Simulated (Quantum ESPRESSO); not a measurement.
**A series of single points on HgS**

System: HgS (P3₂21, 6 atoms in the cell).
Method: Kohn-Sham DFT of a periodic cell, LDA, GBRV 1.5 LDA, no spin polarisation (Quantum ESPRESSO 7.5).

The 7 runs differ only in the geometry, by an even scaling of the cell at fixed fractional positions. The structure derives from an entry of the Crystallography Open Database.

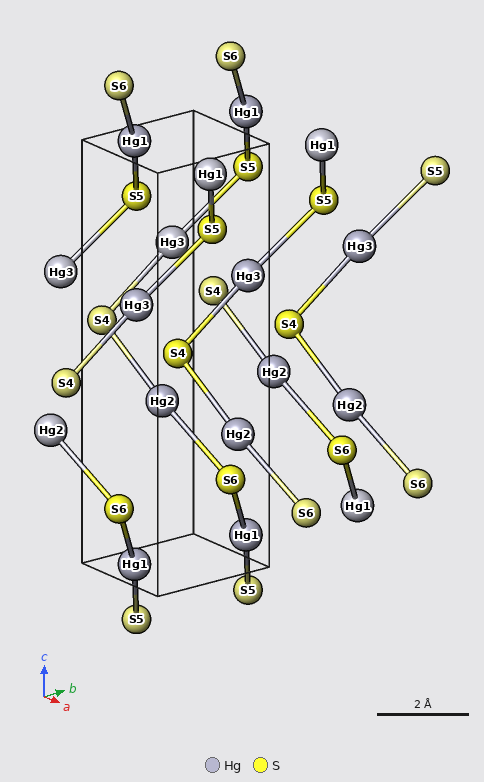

Figure 1. The structure of run 4 (ball-and-stick view of the cell of the calculation, repeated 1 × 2 × 1, seen slightly off an axis; neighbours outside the cell are drawn fainter; atoms are numbered from 1 in the order of the input). An atom can appear more than once, as a periodic image.

## Input of run 4
```
&CONTROL
  calculation = 'scf'
  prefix = 'pwscf'
  outdir = './tmp'
  pseudo_dir = './pseudo'
  tstress = .true.
  disk_io = 'nowf'
/
&SYSTEM
  ibrav = 0
  nat = 6
  ntyp = 2
  ecutwfc = 45
  ecutrho = 360
  nbnd = 37
  occupations = 'smearing'
  smearing = 'fd'
  degauss = 0.00367493
/
&ELECTRONS
  conv_thr = 1.2d-09
  electron_maxstep = 120
  mixing_beta = 0.5
/
ATOMIC_SPECIES
Hg   200.5920 hg_lda_v1.uspp.F.UPF
S     32.0600 s_lda_v1.4.uspp.F.UPF
CELL_PARAMETERS angstrom
   4.1450000000    0.0000000000    0.0000000000
  -2.0725000000    3.5896752987    0.0000000000
   0.0000000000    0.0000000000    9.4960000000
ATOMIC_POSITIONS crystal
Hg     0.2802000000    0.2802000000    0.0000000000
Hg     0.0000000000    0.7198000000    0.3333333333
Hg     0.7198000000    0.0000000000    0.6666666667
S      0.5111000000    0.5111000000    0.5000000000
S      0.0000000000    0.4889000000    0.8333333333
S      0.4889000000    0.0000000000    0.1666666667
K_POINTS automatic
8 8 3 0 0 0
```

Command:
```bash
OMP_NUM_THREADS=1 mpirun -n 2 pw.x -nk 2 -in pw.in > pw.out
```

Run 3 differs from it as follows:
```diff
-   4.1450000000    0.0000000000    0.0000000000
-  -2.0725000000    3.5896752987    0.0000000000
-   0.0000000000    0.0000000000    9.4960000000
+   4.1171803698    0.0000000000    0.0000000000
+  -2.0585901849    3.5655827923    0.0000000000
+   0.0000000000    0.0000000000    9.4322665360
```

## Results, with one run withheld

| run | volume per atom (Å³) | free energy per atom, from the lowest run given (meV) | pressure (GPa) | gap on the mesh (eV) |
| --- | --- | --- | --- | --- |
| 1 | 22.136 | 6.74 | 3.18 | 1.49 |
| 2 | 22.607 | 0.00 | 1.40 | 1.42 |
| 3 | 23.078 | ? | ? | ? |
| 4 | 23.549 | 0.78 | −1.58 | 1.30 |
| 5 | 24.020 | 7.22 | −2.82 | 1.25 |
| 6 | 24.491 | 17.09 | −3.91 | 1.20 |
| 7 | 24.962 | 29.99 | −4.87 | 1.15 |

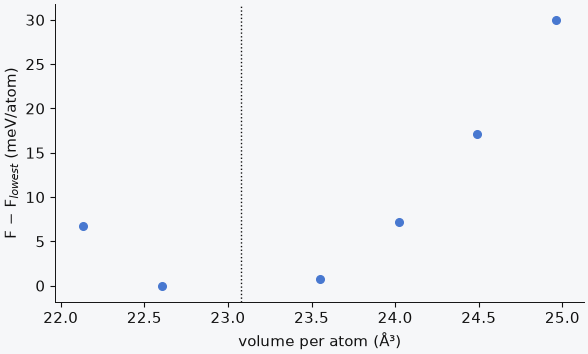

Figure 2. Free energy per atom of the runs given; the dotted line marks run 3.

Fit the runs given and predict run 3.

A cubic polynomial in V^(−2/3) (the Birch–Murnaghan form), fitted to the 6 runs given, misses them by under 0.01 meV per atom. With x = V^(−2/3) − 0.12157 Å⁻², it reads F = 1.2099 − 3051 x + 7.614e+05 x² + 3.0417e+06 x³ (meV per atom). At run 3 it gives −1.80 meV per atom, and the run itself gives −1.80. The slope of the fit gives a pressure −dF/dV of −0.16 GPa there, and the run prints −0.18 GPa. The fit has its minimum at 23.027 Å³ per atom, where V d²F/dV² gives 73.6 GPa. Cell shape and fractional positions are held, so this is the stiffness under even scaling; the relaxed bulk modulus wasn't computed and can be far lower in a crystal of layers, chains or molecules like this one. The gap on the mesh goes, without turning, from 1.49 eV in run 1 to 1.15 eV in run 7; run 3 has 1.36 eV. These are gaps of this functional on this mesh, which can miss the band edges; they aren't the measured gap.

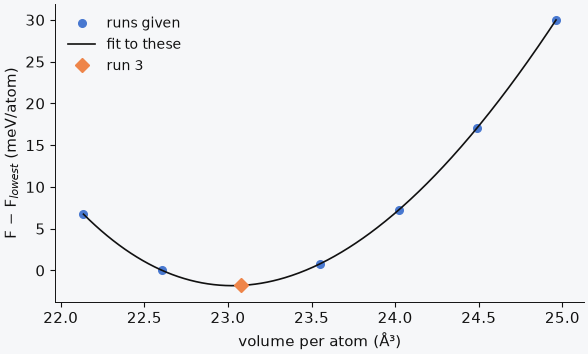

Figure 3. The fit and the withheld run.

## Some lines of the output (run 3)
```
[...]
     number of k points=    25  Fermi-Dirac smearing, width (Ry)=  0.0037
     total energy              =    -394.76654683 Ry
     total energy              =    -394.86633133 Ry
     total energy              =    -394.87956176 Ry
     total energy              =    -394.88022941 Ry
     total energy              =    -394.88034818 Ry
     total energy              =    -394.88036373 Ry
     total energy              =    -394.88036386 Ry
     total energy              =    -394.88036392 Ry
     the Fermi energy is     7.9553 ev
!    total energy              =    -394.88036392 Ry
     The total energy is F=E-TS. E is the sum of the following terms:
     Computing stress (Cartesian axis) and pressure
          total   stress  (Ry/bohr**3)                   (kbar)     P=       -1.83
```

Notes: Spin–orbit coupling is left out, which matters for Hg.

Timing: 7 timed runs behind this (LDA single point; inputs of 6 atoms) took 43 to 52 s of wall time each (median 50 s), on 2 MPI ranks of Intel Xeon Platinum 8488C (Sapphire Rapids). The hosts were shared, so the times are rough.
